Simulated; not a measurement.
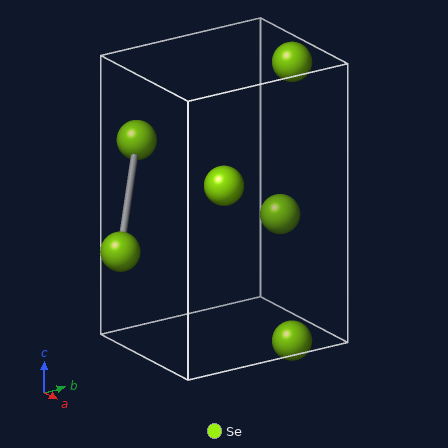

System: Se, space group P3_121 (No. 152). The picture shows the conventional cell.

Starting cell:
```yaml
crystal:
  lattice:
    - [4.36620, 0.00000, 0.00000]
    - [-2.18310, 3.78120, 0.00000]
    - [0.00000, 0.00000, 4.95360]
  atoms:
    - { symbol: Se, position: [0.22540, 0.00000, 0.33333] }
    - { symbol: Se, position: [0.00000, 0.22540, 0.66667] }
    - { symbol: Se, position: [0.77460, 0.77460, 0.00000] }
```

Input of one of the runs behind the figure:
```
crystal:
  lattice:
    - [4.3807057031, 0.0, 0.0]
    - [-2.1903528516, 3.7938024255, 0.0]
    - [0.0, 0.0, 4.9700572638]
  atoms:
    - { symbol: Se, position: [0.2254, 0.0, 0.3333333333] }
    - { symbol: Se, position: [0.0, 0.2254, 0.6666666667] }
    - { symbol: Se, position: [0.7746, 0.7746, 0.0] }
kpoints:
  mp_grid: { grid: [6, 6, 5] }
scf:
  occupations: { method: fermi_dirac, width: 0.03 }
hamiltonian:
  xc: lda
  pseudopotentials: { kind: all_electron, datasets: crystal }
output:
  forces: true
  stress: true
  eigenvalues: true
  efg: { contact_densities: true }
```

Command:
```bash
dft run input.yaml --threads 1 --pin off --max-ram 4096MiB --backend cpu --events-out ev --progress --plain --runs-dir out
```

Calculation: periodic Kohn-Sham DFT of a crystal at fixed atoms, scaled to the stated factor times the given cell; pressure positive in compression. Level: LDA.

- method: all-electron PAW
- relativity: scalar
- k mesh: 6×6×5
- occupations: Fermi–Dirac
- smearing width: 0.03 eV
- nucleus: Gaussian

V(given) is 27.26 Å³/atom.

What does the calculation give for the pressure and largest field gradient Vzz against V/V(given)? The V/V(given) takes the values 0.94, 0.98, 1.01, 1.04.

The pressure falls from 2.612 GPa at V/V(given) 0.94 to −3.233 GPa at 1.04, and changes sign near 0.98. The largest field gradient Vzz falls from −49.864 1e21 V/m² at V/V(given) 0.94 to −52.342 1e21 V/m² at 1.04.

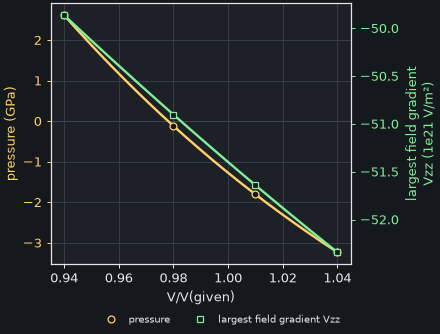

Limits of the calculation: the atomic fractions, and in a volume scan the shape, are frozen while scaling, which makes layered, chain and framework solids too stiff.

Timing: 4 timed runs behind this (inputs of 3 atoms) took 6.4 to 6.9 s of wall time each, on one thread of Arm Neoverse V1. The hosts were shared, so the times are rough. The program was a development build.
